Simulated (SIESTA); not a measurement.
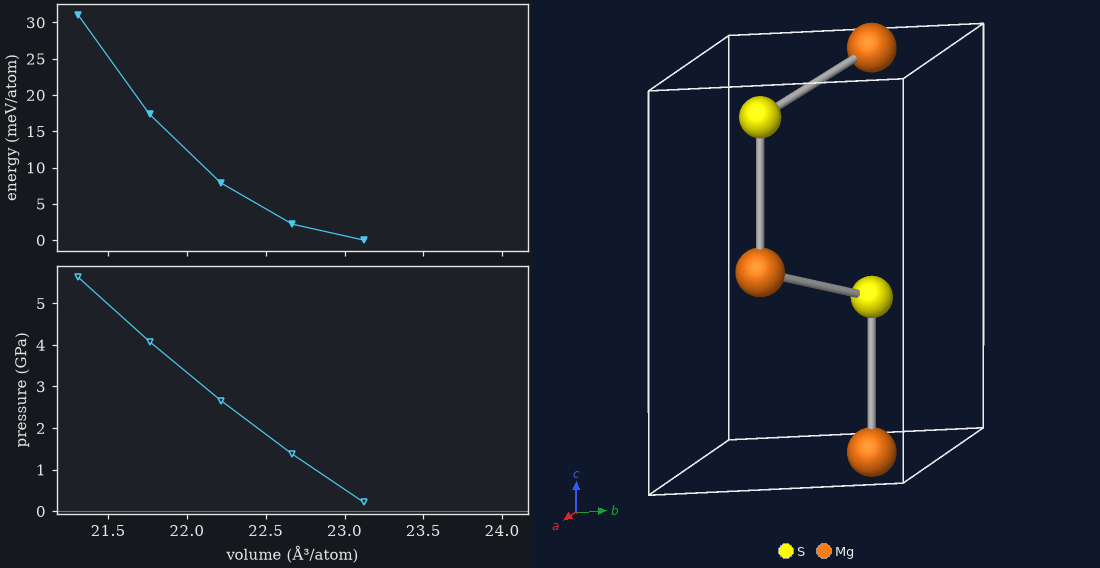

The figure shows the energy and pressure against volume for MgS, space group P6_3mc (No. 186). The conventional cell is drawn beside the plot.

Cell as given: a = 4.035 Å, b = 4.035 Å, c = 6.432 Å, α = 90.00°, β = 90.00°, γ = 120.00°; 4 atoms.

Method: DFT in numerical atomic orbitals with pseudopotentials, no spin polarisation; energies at scaled volumes of the given cell, shape and fractions fixed, counted from the fit's minimum, third-order Birch-Murnaghan fit (SIESTA 5.4.2). Level: PBEsol.

- k mesh: 8×8×4
- occupations: Fermi–Dirac
- smearing width: 0.05 eV
- potentials: PseudoDojo 0.4 standard, converted to PSML, two zetas on semicore shells
- program settings: basis DZP, mesh cutoff 800 Ry

The points at volume 23.58 Å³/atom and 24.03 Å³/atom are left out of the plot. What values does the calculation give there?

```tsv
volume (Å³/atom)	energy (meV/atom)	pressure (GPa)
23.58	1.12	-0.85
24.03	4.89	-1.80
```

Limits of the calculation: mulliken charges of long orbitals; the atomic fractions, and in a volume scan the shape, are frozen while scaling, which makes layered, chain and framework solids too stiff.

Cost: the PBEsol equation of state behind this (4 atoms in its input) took 3.1 min (wall time) on one thread of Intel Xeon 6975P-C (Granite Rapids). The host was shared, so the time is rough.
